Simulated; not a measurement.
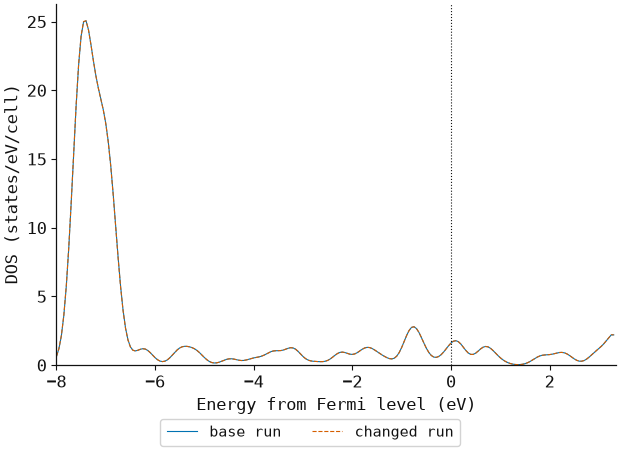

Densities of states of two runs on LiZn, space group Fd-3m, 4 atoms in the cell, each from its own Fermi level, built from the levels of each run's k mesh with Gaussians 0.4 eV wide, which blur the band edges.

Input of the base run:

```
crystal:
  lattice:
    - [0.0, 3.098863, 3.098863]
    - [3.098863, 0.0, 3.098863]
    - [3.098863, 3.098863, 0.0]
  atoms:
    - { symbol: Zn, position: [0.5, 0.5, 0.5] }
    - { symbol: Zn, position: [0.75, 0.75, 0.75] }
    - { symbol: Li, position: [0.0, 0.0, 0.0] }
    - { symbol: Li, position: [0.25, 0.25, 0.25] }
  symmetry: { tolerance: 0.0003 }
kpoints:
  mp_grid: { grid: [5, 5, 5], shift: [0, 0, 0] }
magnetization:
  spin_polarized: false
scf:
  occupations: { method: fermi_dirac }
hamiltonian:
  pseudopotentials: { kind: paw }
  xc: r2scan
basis:
  ecutwfc: 500
output:
  forces: true
  stress: true
  eigenvalues: true
  write_density: true
  write_potential: true
  elf: true
  volumetric_format: npy
```

Command:
```bash
dft run input.yaml --threads 1 --pin off --max-ram 2560MiB --backend cpu --events-out ev --progress --plain --runs-dir out
```

The second run changes scf.algorithm from the default to direct_min and basis.xc_grid from the default to 1.

Question: What do the changes do to the electronic structure?

Answer: Almost nothing at this scale: the two curves lie nearly on top of each other. Both runs have no gap on their mesh. The free energy falls by 0.9 meV an atom.

Of two timed runs behind this (inputs of 4 atoms), the shorter took 5.4 s of wall time and the longer 8 s, on one thread (processor not recorded). The program was a development build.
